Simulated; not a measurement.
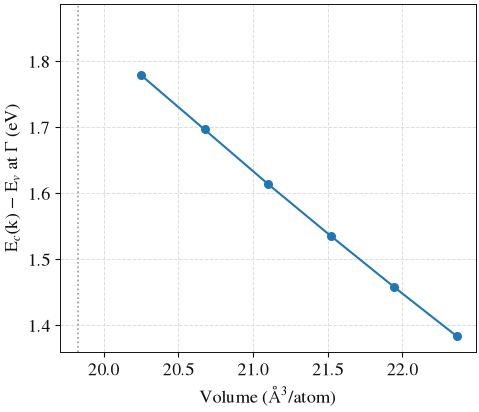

Lowest conduction level at Γ, counted from the valence-band top at Γ. One run is left out (dotted line).

System: Zn2SeS, space group P-4m2, 4 atoms in the cell. The cell is scaled at fixed shape and fractional positions. At 21.10 Å³/atom, a = 3.909 Å, c = 5.522 Å (tetragonal axes). PBE, built-in PAW, no spin polarisation, no spin-orbit coupling, 7×7×5 k mesh, 420 eV cutoff.

| volume | Γ (eV) | pressure (GPa) |
| --- | --- | --- |
| 20.25 Å³/atom | 1.78 | 5.5 |
| 20.68 Å³/atom | 1.70 | 3.8 |
| 21.10 Å³/atom | 1.61 | 2.2 |
| 21.52 Å³/atom | 1.54 | 0.9 |
| 21.94 Å³/atom | 1.46 | −0.4 |
| 22.36 Å³/atom | 1.38 | −1.5 |

**Fill in the row for 19.83 Å³/atom.**

A fit through the other points against the logarithm of the volume gives 1.86 eV at Γ (a straight line). The run itself gives 1.86 eV, within 0.01 eV of the estimate.

**What is the deformation potential dE/d ln V?**

A straight line against ln V has a slope of −4.0 eV at Γ.

Spin-orbit coupling is left out, which matters for Se. LDA, GGA and most meta-GGA functionals understate gaps. The cell comes from a database of computed structures, and whether it is the stable form of this composition wasn't checked. A mesh with an odd division misses points of the zone boundary, where a smaller gap can lie.

Cost: 7 timed runs behind this (PBE single point; inputs of 4 atoms) needed 3.4 to 5.4 s of wall time each (median 3.6 s), on 2 threads of Arm Neoverse V2. Launch command: `dft run input.yaml --threads 2 --pin off --max-ram 5120MiB --backend cpu --events-out ev --progress --plain --runs-dir out`. The hosts were shared, and the program was a development build.
